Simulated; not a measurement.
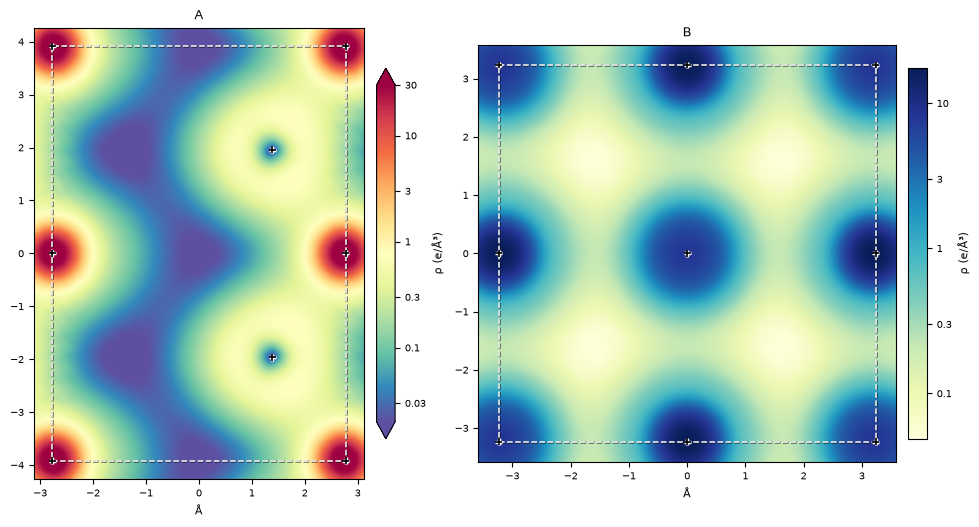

The valence pseudo-density of 2 systems, each on a plane through atoms (crosses mark nuclei in the plane).

These are results of an electronic-structure code, Kohn-Sham DFT of a periodic cell, revPBE, built-in PAW, not measurements.

System 1: BiTe, the (100) plane of the conventional cell. Space group Fm-3m.

System 2: GaP, the (011) plane of the conventional cell. Space group F-43m.

```yaml
crystal:
  lattice:
    - [5.54133, 0.00000, 0.00000]
    - [0.00000, 0.00000, -5.54133]
    - [0.00000, 5.54133, 0.00000]
  atoms:
    - { symbol: Ga, position: [0.50000, 0.50000, 0.00000] }
    - { symbol: Ga, position: [0.00000, 0.50000, 0.50000] }
    - { symbol: Ga, position: [0.00000, 0.00000, 0.00000] }
    - { symbol: Ga, position: [0.50000, 0.00000, 0.50000] }
    - { symbol: P, position: [0.75000, 0.75000, 0.25000] }
    - { symbol: P, position: [0.25000, 0.75000, 0.75000] }
    - { symbol: P, position: [0.25000, 0.25000, 0.25000] }
    - { symbol: P, position: [0.75000, 0.25000, 0.75000] }
```

Match each panel to its system.

Answer. Panel A is system 2, GaP: the plane holds Ga and P. Ga–P (2.40 Å): the density is about 0.52 e/Å³ at the midpoint. Panel B is system 1, BiTe: the plane holds Bi and Te. Bi–Te (3.23 Å): ρ is about 0.22 e/Å³ halfway.

Wall-clock times with 2 atoms in the input: revPBE band structure, 3.1 s on 2 threads of AMD EPYC 7R32 (Zen 2); revPBE cell relaxation, 8.2 s on 2 threads of Intel Xeon Platinum 8259CL (Skylake/Cascade Lake). The times give a sense of scale, and aren't a controlled comparison. The hosts were shared, so the times are rough. The program was a development build.
